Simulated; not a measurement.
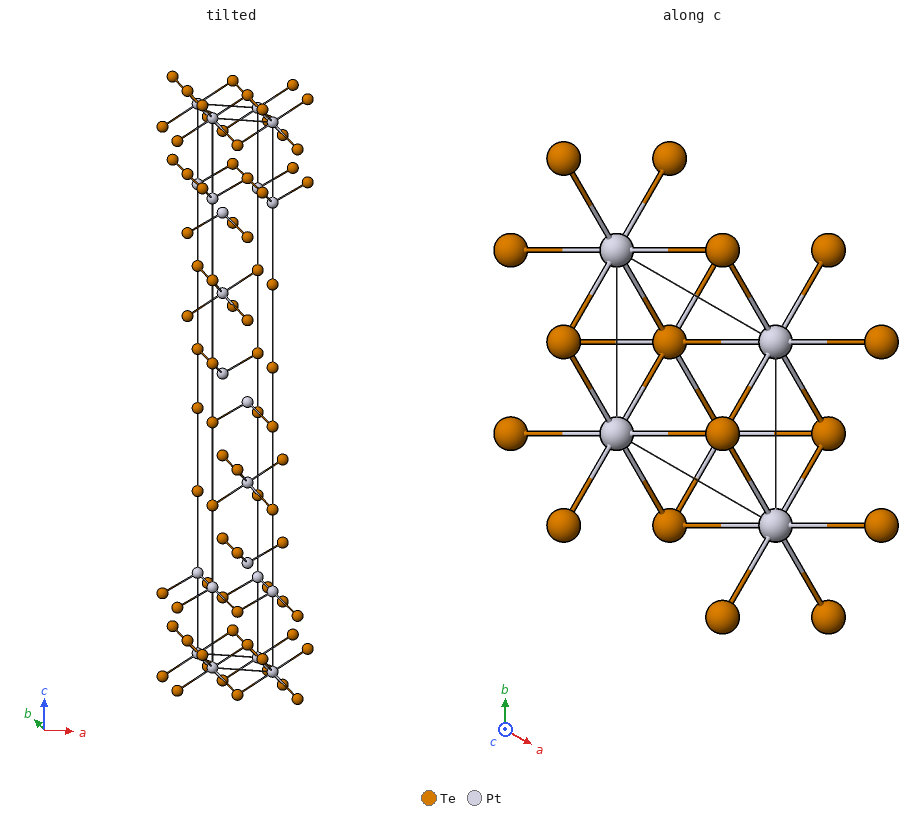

A ball-and-stick rendering, viewed slightly off an axis and along the c axis. One conventional unit cell is framed, with atoms on its boundary repeated. Some neighbours outside the box are added.

Te4Pt3, space group R-3m (No. 166), a = 3.998 Å, b = 3.998 Å, c = 36.122 Å, α = 90.00°, β = 90.00°, γ = 120.00°. The structure was taken from a structure as deposited in the Crystallography Open Database. Earlier steps of the study may have refined or changed the cell and positions. It went into a calculation with the program.

This one geometry was computed with an electronic-structure code (DFT, plane waves, PAW) at three levels of theory: PBE, r2SCAN and PBE with spin-orbit coupling.

Which level gives the highest pressure at this volume, and what does that say about its equilibrium volume?

Answer. Highest: PBE (3.6 GPa) and PBE with spin-orbit coupling (3.6 GPa), which points to the largest equilibrium volume. Lowest, with the smallest volume: r2SCAN (1.5 GPa). Levels within 0.5 GPa of each other can't be told apart.

How does the band gap change with the level of theory?

Answer. All levels give a metal.

Collect the results in a table.

Answer.
| level | cutoff (eV) | k-mesh of the run's cell | gap (eV) | pressure (GPa) |
| --- | --- | --- | --- | --- |
| PBE | 420 | 8×8×8 | metal | 3.6 |
| r2SCAN | 500 | 8×8×8 | metal | 1.5 |
| PBE with spin-orbit coupling | 420 | 8×8×8 | metal | 3.6 |

Gaps are taken on the k-mesh, the band path or extra points of each run.

Cost: 3 timed runs behind this (inputs of 7 atoms) needed 17 to 36 s of wall time each, on 2 threads of AMD EPYC 7R13 (Zen 3), plus one NVIDIA H100 GPU for one of the runs. For example: PBE band structure, 27 s on 2 threads; r2SCAN single point, 36 s on 2 threads. Each time covers all that its run computed. The hosts were shared, so the times are rough. The program was a development build.
